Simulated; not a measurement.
TiAl

Input file:

```
crystal:
  lattice:
    - [0.0, -3.1713456453, 0.0]
    - [0.0, 0.0, -3.1713456453]
    - [10.0140369359, 0.0, 0.0]
  atoms:
    - { symbol: Ti, position: [1.0, 0.0, 0.8708817446] }
    - { symbol: Ti, position: [1.0, 0.0, 0.2375016871] }
    - { symbol: Ti, position: [1.0, 0.0, 0.5541917158] }
    - { symbol: Al, position: [0.5, 0.5, 0.0791566727] }
    - { symbol: Al, position: [0.5, 0.5, 0.3958467015] }
    - { symbol: Al, position: [0.5, 0.5, 0.7125367302] }
basis:
  ecutwfc: 500
kpoints:
  mp_grid: { grid: [19, 19, 7] }
hamiltonian:
  xc: r2scan
scf:
  occupations: { method: gaussian, width: 0.15 }
output:
  forces: true
  stress: true
  eigenvalues: true
  write_density: true
  write_potential: true
  elf: true
  volumetric_format: npy
```

Run with:

```sh
dft run input.yaml --threads 2 --pin off --max-ram 5120MiB --backend cpu --events-out ev --progress --plain --runs-dir out
```

Below, planes, directions and counts refer to the conventional cell (a = 3.17 Å, b = 3.17 Å, c = 10.01 Å, α = 90.00°, β = 90.00°, γ = 90.00°).

Space group P4mm; a cell that goes back to a database of computed crystals (as listed there, or changed since), not necessarily the ambient phase; not relaxed (largest force 1.2 eV/Å); computed pressure about −4 GPa in this cell; computed without spin polarisation.

Computed with an electronic-structure code, DFT r2SCAN, scalar-relativistic, plane waves, PAW.

In a PAW calculation such maps are meaningful between the atoms, not at the nuclei.

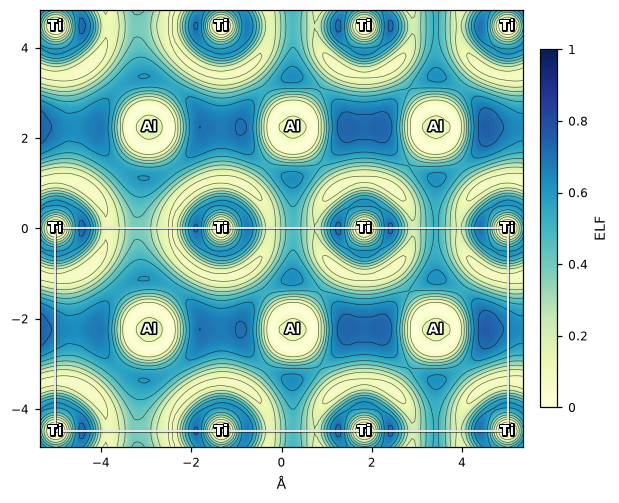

Figure 1. ELF on the (11̄0) plane of the conventional cell.

**What do the fields say about this system?**

Atoms in the plane: Ti and Al. Ti–Al (2.75 Å): the ELF is about 0.30 at the midpoint: no shared electron pair shows on this line. Ti–Al (3.06 Å): the ELF is about 0.35 at the midpoint. The features right at Ti lie inside the PAW spheres, where the map follows smoothed inner orbitals and isn't to be read closely.

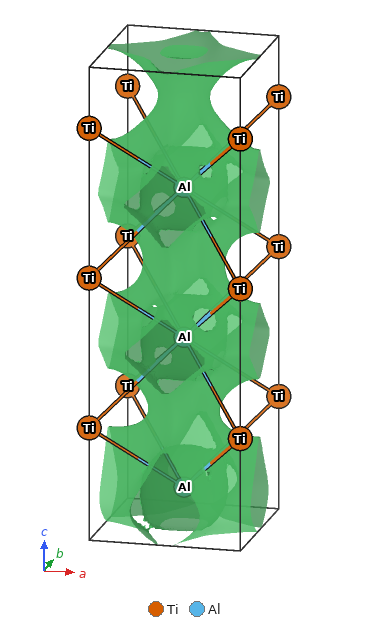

Figure 2. Isosurface of the ELF at 0.55 (green), seen at an oblique angle. Only the valence region is drawn (cores and ρ < 0.01 e/Å³ removed). Sticks mark near contacts.

**Identify the bonds, lone pairs and shells in this picture.**

The surface consists of one network that runs through the whole crystal, counted in one cell of 6 atoms. Any copies at cell faces, edges or corners count once.

**Does the calculation give a band gap?**

It is gapless in this calculation (a metal or semimetal).

The r2SCAN single point behind this (6 atoms in its input) took 67 s of wall time on 2 threads of Intel Xeon Platinum 8259CL (Skylake/Cascade Lake), with a peak memory of 1 GiB. The host was shared, and the program was a development build.
